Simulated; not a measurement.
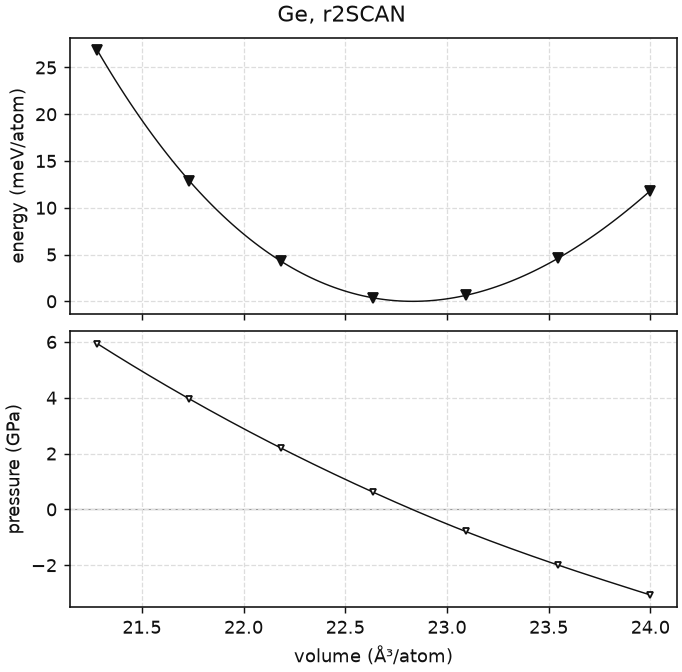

Figure. Energy and pressure against volume for Ge, space group Fd-3m (No. 227).

A third-order Birch–Murnaghan fit gives V0 = 22.83 Å³/atom, B0 = 70.4 GPa and B′ = 5.3. The energy is 26.82 meV/atom at volume 21.28 Å³/atom and 11.77 meV/atom at 24.00 Å³/atom; the lowest computed point is at volume 22.64 Å³/atom (0.34 meV/atom), and no other minimum shows. The pressure falls from 5.94 GPa at volume 21.28 Å³/atom to −3.06 GPa at 24.00 Å³/atom, and changes sign near 22.84 Å³/atom.

Method: plane-wave DFT, no spin polarisation; energies at scaled volumes of the given cell, shape and fractions fixed, counted from the fit's minimum, third-order Birch-Murnaghan fit. Level: r2SCAN.

| setting | value |
| --- | --- |
| k mesh | 8×8×8 |
| occupations | Fermi–Dirac |
| smearing width | 0.05 eV |
| potentials | built-in PAW |
| wave cutoff | 500 eV |
| density cutoff | 2000 eV |

Starting cell:
```yaml
crystal:
  lattice:
    - [0.00000, 2.82891, 2.82891]
    - [2.82891, 0.00000, 2.82891]
    - [2.82891, 2.82891, 0.00000]
  atoms:
    - { symbol: Ge, position: [0.75000, 0.75000, 0.75000] }
    - { symbol: Ge, position: [0.50000, 0.50000, 0.50000] }
```

Run time: the r2SCAN equation of state behind this (2 atoms in its input) needed 15 s of wall time on 2 threads of Arm Neoverse V1. The host was shared, and the program was a development build.
